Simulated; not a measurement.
AlCu₃: several calculations on one system

## 1. Vibrations

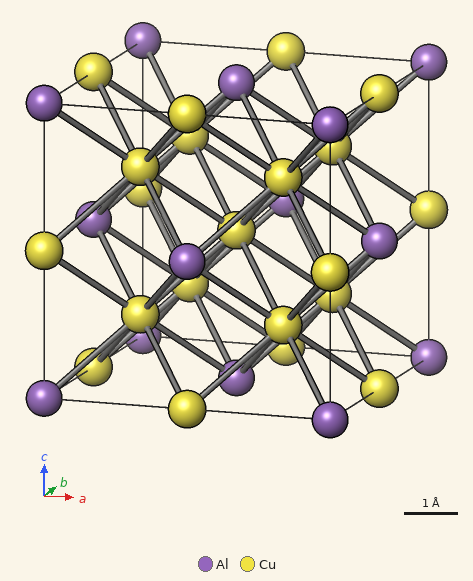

Normal modes of a crystal of AlCu$_{3}$, at the zone centre. The picture is a ball-and-stick view of the conventional cell (4 times the calculation's cell), seen slightly off an axis. Lengths and directions refer to the drawn axes.

The calculation used DFT PBEsol, scalar-relativistic, plane waves, PAW.

Input
```yaml
crystal:
  lattice:
    - [0.0, 2.8840515842, 2.8840515842]
    - [2.8840515842, 0.0, 2.8840515842]
    - [2.8840515842, 2.8840515842, 0.0]
  atoms:
    - { symbol: Al, position: [0.0, 0.0, 0.0] }
    - { symbol: Cu, position: [0.5, 0.5, 0.5] }
    - { symbol: Cu, position: [0.25, 0.25, 0.25] }
    - { symbol: Cu, position: [0.75, 0.75, 0.75] }
basis:
  ecutwfc: 420
kpoints:
  mp_grid: { grid: [12, 12, 12] }
hamiltonian:
  xc: pbesol
scf:
  occupations: { method: fermi_dirac, width: 0.15 }
output:
  eigenvalues: true
phonons:
  method: dfpt
  eigenvectors: true
```

Launched with:
```bash
dft run input.yaml --threads 1 --pin off --max-ram 3072MiB --backend cpu --events-out ev --progress --plain --runs-dir out
```

The frequencies depend somewhat on the k-mesh and the smearing.

Question: Give the spectrum at this point.

Answer: The calculation's cell holds 4 atoms, so there are 9 optical modes, in 3 levels. The optical modes span T₂g + 2T₁u. No level is unstable.

```tsv
level	symmetry	frequency (cm⁻¹)	activity
1	T₂g	162	Raman-active
2	T₁u	194	infrared-active
3	T₁u	298	infrared-active
```

In this calculation the crystal has no gap, so free carriers would screen its infrared response.

The displacement patterns (one member of each degenerate set):

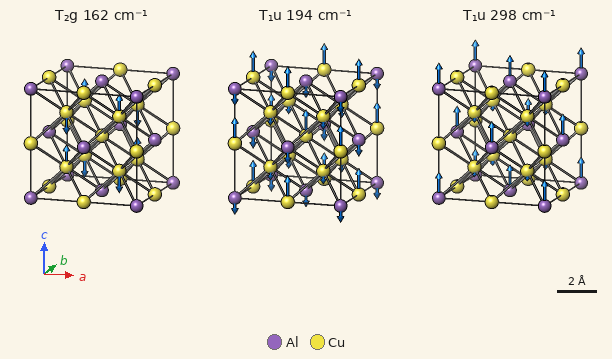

## 2. One mode

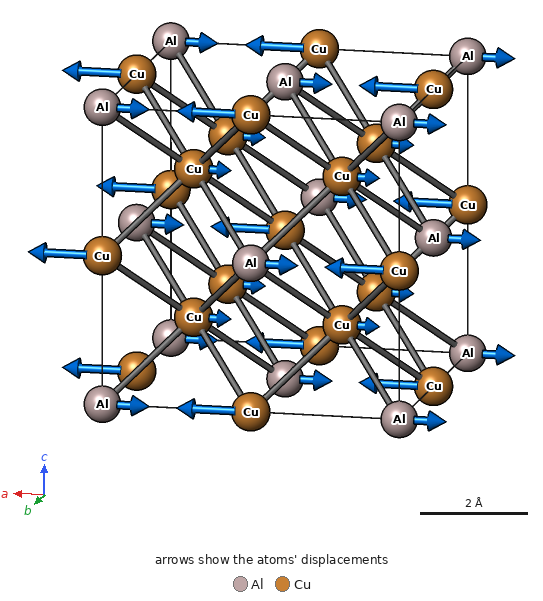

One vibrational mode of solid AlCu3 at the zone centre. The blue arrows give the relative displacements of the atoms. Style: ball-and-stick. Shown: the conventional cell (4 times the calculation's cell), from a free direction. Lengths and directions refer to the drawn axes.

The calculation used DFT LDA, scalar-relativistic, plane waves, PAW. Settings: plane-wave cutoff 420 eV; k-point mesh 12 × 12 × 12; occupations fermi dirac; smearing width 0.15 eV; no spin polarisation.

The frequencies depend somewhat on the k-mesh and the smearing.

What mode is this, and where does it lie in the spectrum?

Answer. This is the T₁u mode (triply degenerate; one member of the set is drawn) at 24.8 meV, optical level 2 of 3, counted from below, infrared-active by symmetry. The Cu (4b) sublattice moves against the Al and Cu (8c) sublattices, along a; the kinetic energy is shared as Cu 91 %, Al 9 %. In this calculation the crystal has no gap, so free carriers would screen its infrared response.

## 3. One mode

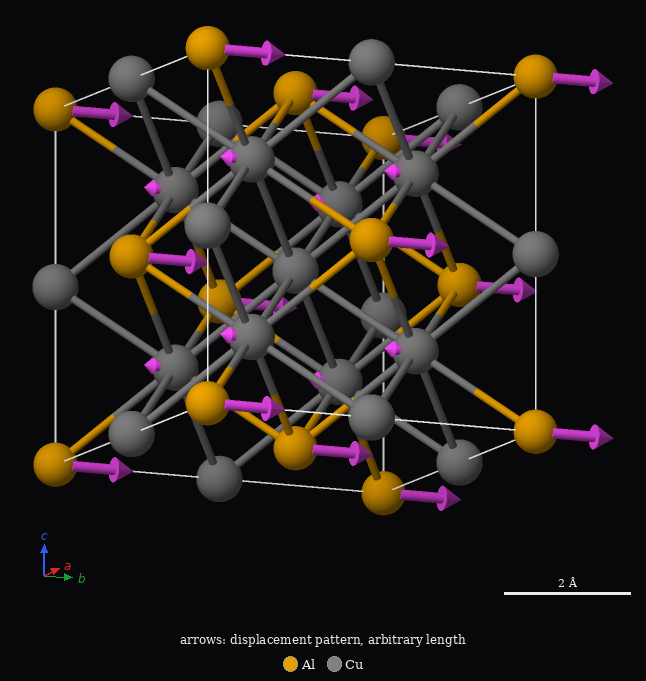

One vibrational mode of a crystal of AlCu₃ at the zone centre. Displacements are drawn as pink arrows; their common scale and sign are arbitrary. Style: ball-and-stick. Shown: the conventional cell (4 times the calculation's cell), from a free direction. Lengths and directions refer to the drawn axes.

Computed with DFT r2SCAN, scalar-relativistic, plane waves, PAW. Set-up: plane-wave cutoff 500 eV; k-point mesh 12 × 12 × 12; occupations fermi dirac; smearing width 0.15 eV; no spin polarisation.

The frequencies depend somewhat on the k-mesh and the smearing.

**Describe the mode and give its frequency.**

This is the T₁u mode (triply degenerate; one member of the set is drawn) at 301 cm⁻¹, the highest optical level, infrared-active by symmetry. The Cu (4b) atoms hardly move; the Al sublattice moves against the Cu (8c) sublattice, along b; the kinetic energy is shared as Al 79 %, Cu 21 %. In this calculation the crystal has no gap, so free carriers would screen its infrared response.

Wall times: PBEsol phonon run, 61 s; LDA phonon run, 61 s; r2SCAN phonon run, 6.6 min. They ran on one thread of Intel Xeon 6975P-C (Granite Rapids). This isn't a like-for-like benchmark. The hosts were shared, so the times are rough. The program was a development build.
